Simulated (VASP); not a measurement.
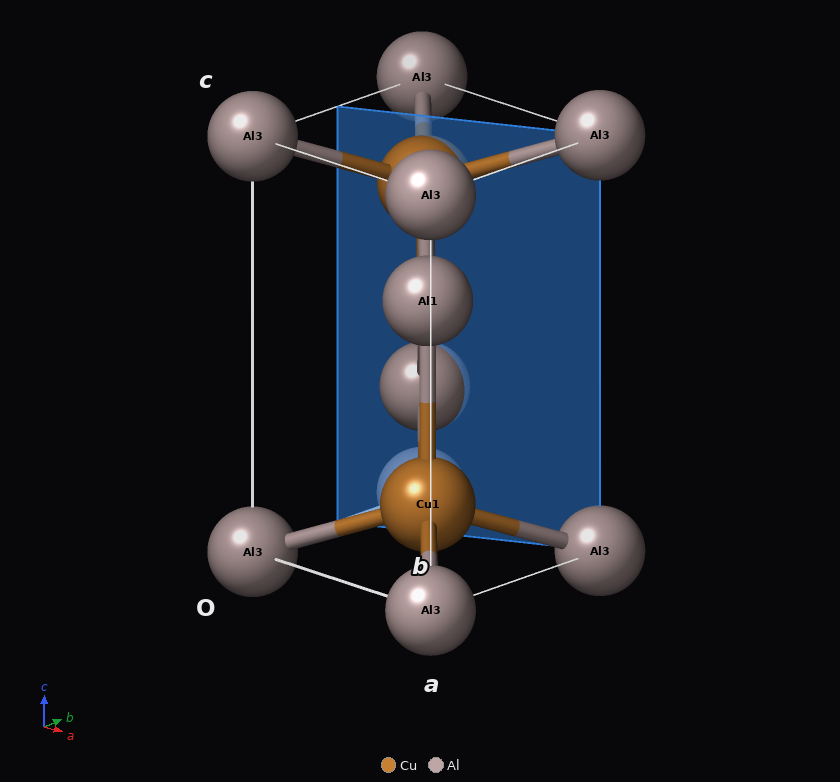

For Al3Cu2, a cell listed in the Materials Project, as set up for an electronic-structure calculation: the shaded plane is a symmetry element of the crystal. Symmetry computed with spglib at a tolerance of 0.002 Å; standard conventional cell.

a = 4.092 Å, b = 4.092 Å, c = 4.993 Å, α = 90.00°, β = 90.00°, γ = 120.00°.

```csv
atom,x,y,z
Cu1,0.6667,0.3333,0.1605
Cu2,0.3333,0.6667,0.8395
Al1,0.6667,0.3333,0.6501
Al2,0.3333,0.6667,0.3499
Al3,0.0000,0.0000,0.0000
```

Is it a mirror or a glide plane, and what is the operation?

It is a mirror plane, parallel to (1 −2 0), through (0.400, 0.700, 1/2): x, y, z → x, x−y+1, z.

Onto which atom does it carry each atom (up to whole multiples of a, b and c)?

Cu1 → Cu1, Cu2 → Cu2, Al1 → Al1, Al2 → Al2, Al3 → Al3.

What is the crystal's space group?

P-3m1, No. 164.

The PBE single point behind this (5 atoms in its input) took 43 s of wall time on one MPI rank of Intel Xeon 6975P-C (Granite Rapids). The command was `mpirun -np 1 vasp_std > vasp.out`. The host was shared with other jobs.
